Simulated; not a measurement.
## Single-point calculation of TaTi15O32 (part 1 of 2)

The run: single-point calculation of TaTi15O32 (defect cell, 48 atoms in the cell). Method and program: DFT PBE, scalar-relativistic, plane waves, PAW, spin-polarised.

The structure derives from an entry of the Crystallography Open Database.

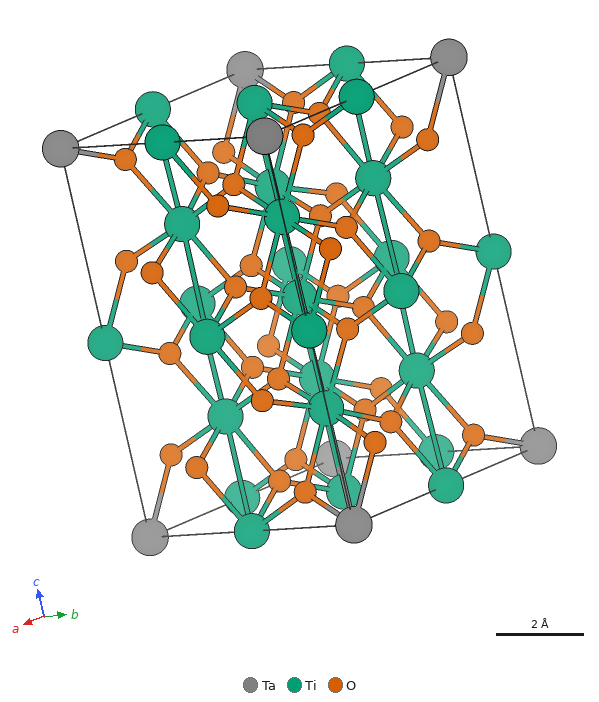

**Figure 1.** The input geometry (ball-and-stick view of the cell of the calculation, seen at an oblique angle). Near neighbours in the crystal (not all of them lie inside the picture): Ta has 6 O at 1.97 to 1.98 Å and 2 Ti at 3.02 Å; Ti has 6 O at 1.90 to 2.01 Å, 1 Ta at 3.02 Å and 1 Ti at 2.90 Å; Ti has 6 O at 1.91 to 2.00 Å and 2 Ti at 2.90 to 2.98 Å; O has 1 Ta at 1.97 to 1.98 Å and 2 Ti at 1.95 to 2.01 Å; O has 3 Ti at 1.90 to 1.98 Å.

## The input
```yaml
crystal:
  lattice:
    - [-4.5922, -4.5922, 2.9574]
    - [-4.5922, 4.5922, 2.9574]
    - [-9.1844, 0.0, -5.9148]
  atoms:
    - { symbol: Ta, position: [-0.0004536361, 0.0004977986, -0.0001531221], spin: -0.01 }
    - { symbol: Ti, position: [0.2530531312, 0.2530727831, 0.7430761611], spin: -0.05 }
    - { symbol: Ti, position: [0.4999628596, 0.5000584608, 9.68692e-05], spin: -0.02 }
    - { symbol: Ti, position: [0.4994839523, 0.5003613473, 0.499908339], spin: -0.07 }
    - { symbol: Ti, position: [0.7458568671, 0.747226297, 0.2564377578], spin: -0.06 }
    - { symbol: Ti, position: [0.7500504868, 0.7505177785, 0.7499398857], spin: -0.02 }
    - { symbol: Ti, position: [-0.0004962743, 0.000362737, 0.4999255229], spin: -0.02 }
    - { symbol: Ti, position: [0.2492753466, 0.2499143405, 0.2499925455], spin: -0.02 }
    - { symbol: Ti, position: [-5.79905e-05, 0.5003673657, -5.35072e-05], spin: -0.03 }
    - { symbol: Ti, position: [0.2515330674, 0.7467075413, 0.7481813816], spin: -0.03 }
    - { symbol: Ti, position: [0.499440727, 3.61153e-05, 0.499963275], spin: -0.04 }
    - { symbol: Ti, position: [0.4994665055, 0.0002573196, -0.0001636077], spin: -0.04 }
    - { symbol: Ti, position: [0.7445509411, 0.2545344214, 0.7461013098], spin: -0.04 }
    - { symbol: Ti, position: [0.7478193475, 0.2534527903, 0.2517832427], spin: -0.03 }
    - { symbol: Ti, position: [-0.0005818269, 0.5004209723, 0.4998891223], spin: -0.05 }
    - { symbol: Ti, position: [0.2542498861, 0.7460239195, 0.25377865], spin: -0.04 }
    - { symbol: O, position: [0.7707227564, 0.0770085529, 0.9233864489] }
    - { symbol: O, position: [0.020501395, 0.3255679087, 0.6743836396] }
    - { symbol: O, position: [0.2710072042, 0.5772016866, 0.9240614016] }
    - { symbol: O, position: [0.2723456651, 0.5755514892, 0.424961518] }
    - { symbol: O, position: [0.5232645976, 0.826940833, 0.1740107771] }
    - { symbol: O, position: [0.5211771812, 0.8261984109, 0.6739145875] }
    - { symbol: O, position: [0.7711378204, 0.0768323951, 0.4241958196] }
    - { symbol: O, position: [0.0217148682, 0.3257859209, 0.1736077555] }
    - { symbol: O, position: [0.174908321, 0.9775575876, 0.8240994547] }
    - { symbol: O, position: [0.4239897355, 0.2283485984, 0.5748090143] }
    - { symbol: O, position: [0.6729366209, 0.4777966507, 0.8257547741] }
    - { symbol: O, position: [0.6734791118, 0.4784985065, 0.3261557532] }
    - { symbol: O, position: [0.9223626961, 0.7257187313, 0.0771194479] }
    - { symbol: O, position: [0.923350004, 0.7278832319, 0.5759592612] }
    - { symbol: O, position: [0.1740227462, 0.9778606904, 0.325812818] }
    - { symbol: O, position: [0.4235563521, 0.227737054, 0.0756087644] }
    - { symbol: O, position: [0.9774189611, 0.6747953011, 0.8263310031] }
    - { symbol: O, position: [0.2278754907, 0.9235518113, 0.5758183038] }
    - { symbol: O, position: [0.477932971, 0.174203631, 0.3259800409] }
    - { symbol: O, position: [0.4756378939, 0.1736624506, 0.8258899629] }
    - { symbol: O, position: [0.7265905025, 0.4249491244, 0.5749948137] }
    - { symbol: O, position: [0.7280592336, 0.423223546, 0.0759028604] }
    - { symbol: O, position: [0.9785327206, 0.6747741316, 0.3255502074] }
    - { symbol: O, position: [0.2281807153, 0.923387734, 0.0764925533] }
    - { symbol: O, position: [0.0767523653, 0.2748066254, 0.922730493] }
    - { symbol: O, position: [0.3255678956, 0.5218629735, 0.6737836453] }
    - { symbol: O, position: [0.5754203702, 0.772729027, 0.9242932643] }
    - { symbol: O, position: [0.5750558041, 0.772164724, 0.4250183796] }
    - { symbol: O, position: [0.824365584, 0.0228316827, 0.1758453464] }
    - { symbol: O, position: [0.8249485611, 0.0225842389, 0.6741375627] }
    - { symbol: O, position: [0.0757187489, 0.2724798756, 0.4240446302] }
    - { symbol: O, position: [0.3262360142, 0.5225878567, 0.1742032461] }
magnetization:
  spin_polarized: true
basis:
  ecutwfc: 420
  fft_grid_basis: typed
kpoints:
  mp_grid: { grid: [2, 2, 1] }
hamiltonian:
  xc: pbe
  pseudopotentials: { kind: paw }
scf:
  occupations: { method: gaussian, width: 0.05 }
  n_extra_bands: 18
output:
  forces: true
  stress: false
  eigenvalues: true
  bader: false
  write_density: false
  volumetric_format: npy
  populations: true
  band_densities:
    - { e_range: [-0.25, 0.25] }
    - { e_range: [-1.2, 0.0] }
    - { e_range: [0.0, 1.2] }
  dos:
    e_range: [-30, 8]
    de: 0.02
    method: { smearing: { sigma: 0.03, scheme: gaussian } }
    projected: { site_lists: { O: [O], Ta: [Ta], Ti: [Ti] } }
checkpoint:
  read: start.run
  write: ck
  compress: false
  write_wavefunctions: false
  write_every: 100000
```

Command:
```bash
dft run input.yaml --threads 4 --pin off --max-ram 10240MiB --backend cpu --events-out ev --progress --plain --runs-dir out
```

## Output
```
Warning: the band count 211 (scf.n_extra_bands) hosts the net moment |M| = 0.5700 μB (N_el = 385) but caps the reachable moment at 2·n_bands − N_el = 37.0000 μB, below the 241 bands that the automatic rule leaves for it — a moment growing past the seed, or the majority channel's smearing tail, pins there with fewer empty majority states than that count leaves; raise or omit scf.n_extra_bands unless the cap is intended
Warning: checkpoint.read: spin seed differs: saved a77972266c90…, current 705e59cf4534…; the loaded state replaces the seed-built initial guess (but the starting_ns of a DFT+U solve that opens without the state's occupation matrices), so the run may converge into the producing seed's basin, or, where the symmetry group that follows from this deck's starting moments and starting_ns does not hold the saved magnetisation, lose that magnetisation at its first build. Where atoms have moved since the state was saved, this difference can also decide whether moments are moved with them. A self-consistent run of this deck without the state starts from its starting moments and, under a DFT+U term, its starting_ns
scf.n_extra_bands = 18 over 193 filled bands (N_el = 385.0): the run solves 211 bands
Engine: dft, x86_64-unknown-linux-gnu
Pseudopotentials: kind: paw
Pseudopotential: Ta, paw, valence charge 13, recommended cutoff 420 eV (normal), Ta.paw
Pseudopotential: Ti, paw, valence charge 12, recommended cutoff 420 eV (normal), Ti.paw
Pseudopotential: O, paw, valence charge 6, recommended cutoff 420 eV (normal), O.paw
Functional definition: PBE
  parameter kappa = 0.804
  parameter beta = 0.06672455060314922
  exchange = pbe_x(kappa = kappa, mu = beta*pi^2/3)
  correlation = pbe_c(beta = beta)
Crystal: 48 atoms, lattice volume = 498.932 Å³
Basis set: ecut = 420 eV, 9765 PW (Γ), exchange–correlation on 96×96×150 points (8 copies of the dense FFT grid, shifted against one another)
Bands: 211, of which v1, the nominal top of the filled ones, is band 193 counted from 1 (192 counted from 0)
Symmetry: 1 space group operations
Space group: P1 (ITA 1), of the structure as read, at distance tolerance 7.9e-5 Å
Magnetic group: BNS 1.1 (UNI 1), of the structure as read, at distance tolerance 7.9e-5 Å
k-points: 4
Non-local potential: Ta, projectors of the file, l = 0: 3, l = 1: 2, l = 2: 2, l = 3: 1
Non-local potential: Ti, projectors of the file, l = 0: 3, l = 1: 2, l = 2: 3, l = 3: 1
Non-local potential: O, projectors of the file, l = 0: 2, l = 1: 2, l = 2: 1
PAW form: soft (Blöchl's): semilocal exchange-correlation on the pseudo side does not see the compensation charge
PAW one-centre angular grid: Ta, 590 points (default); XC on 64 Gauss nodes
PAW one-centre angular grid: Ti, 590 points (default); XC on 64 Gauss nodes
PAW one-centre angular grid: O, 110 points (default); XC on 64 Gauss nodes
Initial density: read from a saved state, or passed on in memory by an earlier SCF of this step, an earlier step, the calling program or the single point that the run made first
Stability of the state it starts from, as read at its close in the collinear treatment: not read negative (Ritz values of 1 − χ₀K, real part plus size of imaginary part, from 0.29 to 0.37, by its mixing steps under no symmetry); its run was given moments
Starting moments: Σ|m| = 0.57 μB on 16 of 48 sites; this step starts from the density that it was given
Initial wavefunctions: pseudopotential atomic-orbital guess
Functional: x = pbe(κ = 0.804, μ = 0.2195149727645171), c = pbe(β = 0.06672455060314922)
iter 1 solved again at ethr=2.34e-8 eV; its pass at ethr=3.10e-3 eV (dr2=9.02e-5 eV) is discarded
SCF iter   1: F=—  HF=-65649.933371 eV  |F-HF|=—  |Δ(HF+E_count)|=         —  Δρ=5.99e-7 (↑4.38e-7 ↓5.99e-7)  dr2=8.51e-9  dr2_m=1.39e-10  M=-0.776 μB ∫|m|=1.006 μB  β_m=0.30  ethr=2.34e-8  ⟨swp⟩=4.9  Hψ=12241  notcnv=0
preconditioner: auto → Kerker (q_TF=auto, 2.613 Å⁻¹)  [metal: Δε(μ)=0.009 eV  Ē_g=9.012 eV  σ=0.050 eV  W_gap=0.10  n_scr=140 (ndim 8)  ℏωp=26.7 eV  f_vac=0.017  D(μ)=19.46/eV (n_scr^D=144)]
spin=Collinear: Kerker preconditioning applied to the charge; magnetization (m = ρ↑ − ρ↓) channel mixes plain (no charge-response kernel on spin).
SCF iter   2: F=-65649.933369 eV  HF=-65649.933369 eV  |F-HF|=8.29e-10  |Δ(HF+E_count)|=   1.94e-6  Δρ=2.32e-7 (↑2.08e-7 ↓2.32e-7)  dr2=1.42e-9  dr2_m=6.33e-11  M=-0.776 μB ∫|m|=1.006 μB  ethr=2.21e-12  ⟨swp⟩=5.2  Hψ=5170  notcnv=0
SCF 1 converged in 2 iterations: F = -65649.933369 eV  dr2 = 1.42e-9
  greatest PAW one-centre occupation: 0.999 electrons in one spin orbital (limit 2), on the Ta atom at site 0 (counted from 0), in its partial waves of l = 0
NSCF: frozen V_eff on 4 k-points
SCF converged after 2 iterations
Magnetization: -0.7765 μB (192.1118 up, 192.8882 down)
Absolute magnetization: 1.0056 μB (∫|ρ↑−ρ↓|, with the PAW one-centre terms)
Spin contamination: 0.0050 ħ² per cell (⟨S²⟩ above its minimum at these occupations)
Per-site moments (μB) at R_I (Å): [(-0.011679194065458061, 0.812231658377623), (-0.05458786393869957, 0.7836905044780118), (-0.023991534477293745, 0.8053380431025614), (-0.06737585011760312, 0.8038095333451486), (-0.05530953727319229, 0.7848676427537098), (-0.023971711062709965, 0.8039748966696818), (-0.024312949745632022, 0.8053310880117955), (-0.024008334705499533, 0.8042673771256421), (-0.029321266315770356, 0.8030976580722687), (-0.032132157205099904, 0.8016505496264316), (-0.03571449561143659, 0.8041038630213468), (-0.0401522811806959, 0.8035899804567175), (-0.04296763765310481, 0.787846813765611), (-0.03231286114834488, 0.802119066493918), (-0.051299665894187975, 0.8054655112826369), (-0.04329673633269107, 0.7882818444735706), (0.0025092415732633384, 0.8035899804567175), (0.0045483816268296505, 0.8066498329497834), (0.002720647689818259, 0.8030976580722687), (0.004348822123407619, 0.7882818444735706), (0.003959891826530588, 0.802068590859812), (0.0029607856852719087, 0.8017093090955619), (0.002973304213276833, 0.8027087742814991), (0.0026963163852023304, 0.803967719000316), (0.0025797838964560717, 0.8131530939633473), (0.0046599162817681445, 0.7836905044780118), (0.0027096192702269787, 0.8053380431025614), (0.004369266960463398, 0.7924269713659022), (0.0023743866225907303, 0.8104788628772805), (0.002834656495550928, 0.8046412235662382), (0.0027316822488601894, 0.8042673771256421), (0.002655758570861291, 0.8060216380360741), (0.002702652595578207, 0.8042774520095485), (0.0029716627983560075, 0.803028690091992), (0.002976788399061557, 0.802119066493918), (0.0039072032336574455, 0.8017613150699611), (0.0043207560473795805, 0.787846813765611), (0.002721692274787676, 0.8055773656684699), (0.004553095465744522, 0.8054655112826369), (0.0024946819095936104, 0.8038025989105967), (0.002362881377725401, 0.8111450068703596), (0.004362807296754001, 0.7927346768071473), (0.0026560261241678983, 0.8061041410488154), (0.004687044657432302, 0.7848676427537098), (0.0026117617507653867, 0.813388853160768), (0.002724342207503392, 0.8039748966696818), (0.0028257660584747224, 0.8050771679733018), (0.0027132491122101024, 0.8053991539057666)]
Free energy (F): -65649.933369 eV
Harris-Foulkes:  -65649.933369 eV  (|F-HF|=8.29e-10)
Internal energy: -65649.909048 eV  (E = F + TS)
E sigma→0 (E₀):  -65649.921209 eV
Entropy (-TS):   -0.024321 eV (-0.507 meV/atom)
Fermi energy:    11.386404 eV
--- Per-component energies (eV) ---
  E_band       = -3040.042867
  E_kinetic    = 10082.528783
  E_local      = -24420.584253  (includes V_loc(G=0)·N_el)
  E_nonlocal   = 1588.494806
  E_hartree    = 9271.967601
  E_xc         = -4064.567536
  E_vxc        = -5076.856419  (∫ρ·V_xc dr)
  E_paw        = -29132.062626  (= ΣΔE_a)
  E_vpaw       = -3757.642591  (= ΣTr[D̂ρ^β])
  E_aug_tail   = 0.080847  (compensation charges beyond the density's cutoff)
  E_ewald      = -28975.766669
  E_smearing   = -0.024321  (= −TS)
  E_closure    = -0.000000  (closes the sum)
  Σ components = -65649.933369   (vs F -65649.933369, Δ=0.00e0)
--- Forces (eV/Å), atoms counted from 1 ---
  atom   1  Ta    -0.00057602     0.00026871    -0.00833213
  atom   2  Ti     0.01126278     0.03475807     0.01436053
  atom   3  Ti     0.00087636     0.00001596     0.00108802
  atom   4  Ti     0.00115489    -0.00253520    -0.00347743
  atom   5  Ti    -0.01874554    -0.02568006    -0.01448299
  atom   6  Ti    -0.00731717     0.00464204    -0.00098624
  atom   7  Ti    -0.00215921     0.00074995    -0.00265353
  atom   8  Ti     0.00866467    -0.00424954     0.00036816
  atom   9  Ti     0.00429398    -0.00022937    -0.00410310
  atom  10  Ti     0.00446899    -0.02120639     0.00401584
  atom  11  Ti    -0.00424330     0.00415267     0.00412155
  atom  12  Ti     0.00011182     0.00191572    -0.00305899
  atom  13  Ti     0.00682684     0.00459683    -0.01616555
  atom  14  Ti    -0.00390712     0.02439369    -0.00438828
  atom  15  Ti    -0.00263824    -0.00507705    -0.00526193
  atom  16  Ti    -0.00837046    -0.00910626     0.02035917
  atom  17  O     -0.01881385    -0.01125795     0.00202022
  atom  18  O     -0.00195757     0.00019713     0.01030257
  atom  19  O     -0.00376916     0.00249268    -0.00248375
  atom  20  O      0.01073039     0.01145374    -0.00645024
  atom  21  O      0.00851570     0.00852290    -0.00528425
  atom  22  O      0.00242159    -0.00549315     0.00196055
  atom  23  O     -0.00022210    -0.00159314     0.00368628
  atom  24  O     -0.00368815     0.00462165    -0.00143729
  atom  25  O     -0.00717503     0.01361585    -0.01013365
  atom  26  O     -0.00521186     0.00140571     0.00584193
  atom  27  O     -0.00031943     0.00851947     0.00151650
  atom  28  O      0.00033598     0.00644793    -0.00265167
  atom  29  O      0.00544797     0.00250003     0.00326690
  atom  30  O     -0.00388096     0.00270344     0.00052241
  atom  31  O     -0.00093902     0.00011747    -0.00091752
  atom  32  O     -0.00045471     0.00874193     0.00140245
  atom  33  O      0.00576442    -0.00551172    -0.00382078
  atom  34  O      0.00347881     0.00213514    -0.00008822
  atom  35  O     -0.00372587     0.00256452     0.00044817
  atom  36  O     -0.01250323    -0.01877219     0.00539978
  atom  37  O     -0.00782958    -0.00946858     0.01264702
  atom  38  O      0.00116839    -0.00767434     0.00443027
  atom  39  O      0.00921917     0.00673368    -0.00888269
  atom  40  O      0.00988491     0.00433489    -0.00270395
  atom  41  O     -0.00797958     0.00615070    -0.00563761
  atom  42  O      0.00098394    -0.00551419     0.00724163
  atom  43  O     -0.00045194    -0.01002476    -0.00280187
  atom  44  O      0.01162405    -0.00942365     0.00030093
  atom  45  O      0.01394473    -0.01065024     0.00663895
  atom  46  O      0.00219569    -0.00112714     0.00261800
  atom  47  O      0.00512232    -0.00077577     0.00318433
  atom  48  O     -0.00162058    -0.00338228    -0.00153794
  max |Σ_I F_I| component: 1.28e-6 eV/Å
--- Band table (eV; the first three rows and the last of 8) ---
```

Cost: the run behind this (48 atoms in its input, 2 SCF iterations) took 1.8 min of wall time on 4 threads of AMD EPYC 7R43 (Zen 3), with a peak memory of 3.9 GiB. The machine was shared, so the time is rough. The program was a development build.
